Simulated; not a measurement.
A periodic structure is given below.

```
As Ga O S
1.0
     8.02671    0.00000    0.00000
    -4.01336    6.95134    0.00000
     0.00000    0.00000   22.09611
As Ga O S
8 8 2 1
Direct
  0.50000 0.00000 0.35578
  0.50000 0.50000 0.35578
  0.00000 0.00000 0.35578
  0.00000 0.50000 0.35578
  0.66500 0.84245 0.51797
  0.66500 0.32255 0.51797
  0.17181 0.83591 0.51333
  0.17459 0.33730 0.49929
  0.16667 0.83333 0.39285
  0.16667 0.33333 0.39285
  0.66667 0.83333 0.39285
  0.66667 0.33333 0.39285
  0.32099 0.64889 0.54884
  0.32099 0.17210 0.54885
  0.83038 0.66519 0.53515
  0.86377 0.18189 0.55311
  0.23188 0.20547 0.63109
  0.23187 0.52642 0.63109
  0.10868 0.30434 0.64422
```

> Summarise the structure in words.

The material is Ga$_{8}$As$_{8}$SO$_{2}$. The cell has 19 atoms, namely 8 Ga, 8 As, 1 S, 2 O. Counting atoms within bonding range gives coordination numbers of Ga 3 to 4 (mean 3.8), As 3 to 4 (mean 3.5), S 2 and O 2.

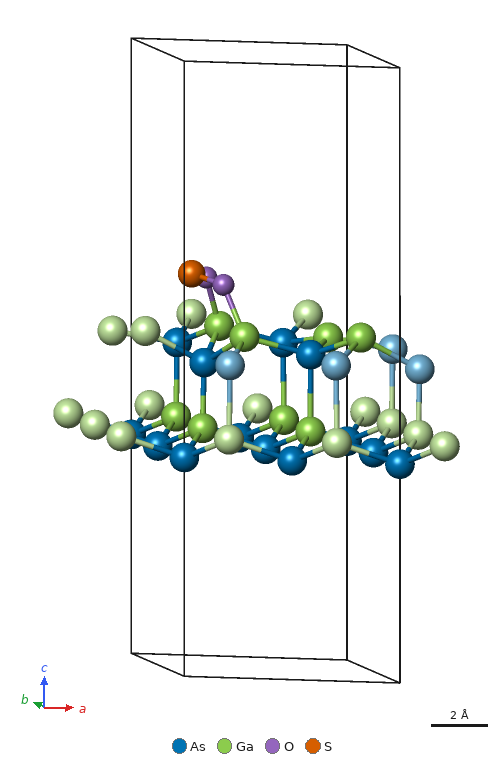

The figure gives a ball-and-stick picture of the atoms, viewed slightly off an axis. The edges of the simulation cell are marked. Bonds that leave the box are completed with the atoms at their other ends, in fainter colours. Colours: gallium green, arsenic blue, sulfur orange, oxygen purple.

The model was built from a structure as deposited in the Crystallography Open Database, from which, or from its relaxed cell, a slab was cut and an adsorbate added. The atoms were relaxed in a fixed cell with DFT PBE+D3(BJ), scalar-relativistic, plane waves, PAW, but for eight held in place.

Cost: the PBE+D3(BJ) relaxation behind this (19 atoms in its input) needed 5.9 min (wall time) on 4 threads of Intel Xeon Platinum 8175M (Skylake/Cascade Lake), with a peak memory of 3.5 GiB. The command was `dft run input.yaml --threads 4 --pin off --max-ram 10240MiB --backend cpu --events-out ev --progress --plain --runs-dir out`. The host was shared, so the time is rough. The program was a development build.
